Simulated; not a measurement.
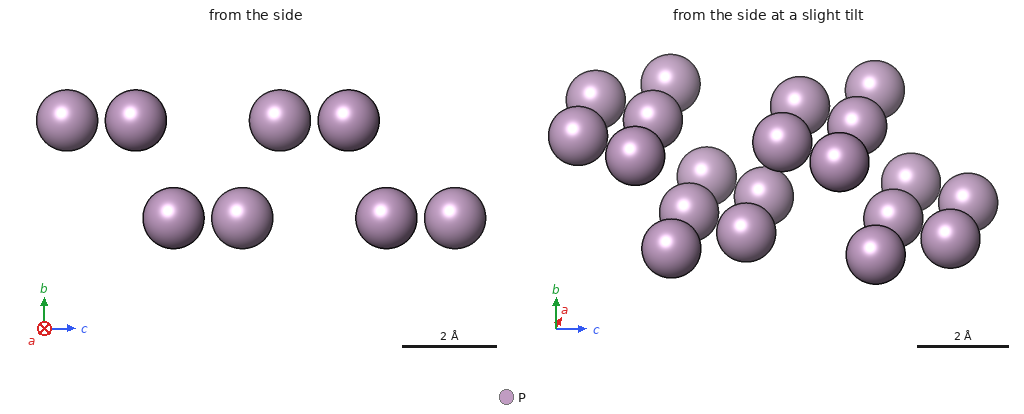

A spheres-only picture of a periodic sheet, seen from the side and from the side at a slight tilt. The surface normal points up in side views; the vacuum is left out. 2×2 cells are drawn in the plane, with atoms at the edges repeated.

The cell holds 4 P.

Question: Read the thickness off the scale bar.

Answer: About 2.1 Å from the lowest to the highest atom.

Question: What is the order of the atomic planes, starting from the top?

Answer: Two planes: P / P.

It derives from a structure listed in the Materials Project. Later steps of the study changed the cell or its atoms. The atoms were relaxed in a fixed cell with DFT r2SCAN, scalar-relativistic, plane waves, PAW.

Time and hardware: the r2SCAN relaxation behind this (4 atoms in its input) took 89 s on one thread of Arm Neoverse V2, with a peak memory of 1.5 GiB. The host was shared with other jobs. The program was a development build.
